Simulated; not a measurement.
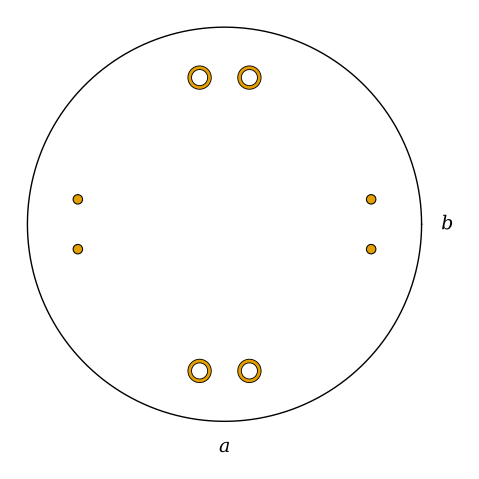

Stereographic projection: filled dots lie in the upper hemisphere, open rings in the lower. The c axis points at the viewer. The poles are all faces of one general form. Computed from the symmetry operations of a computed or model structure of composition MgCdTe2.

Q: Identify the point group and its elements.

A: -42m (D2d), order 8, tetragonal system: one −4 axis, two twofold axes, two mirror planes.

Q: Can such a crystal be piezoelectric, pyroelectric or chiral?

A: It is not centrosymmetric; not polar, but piezoelectricity is allowed; it is not chiral.

Timing: the calculation behind this (4 atoms in its input) took 46 s (wall time) on one thread of Arm Neoverse V2, with a peak memory of 0.41 GiB. The host was shared, so the time is rough. The program was a development build.
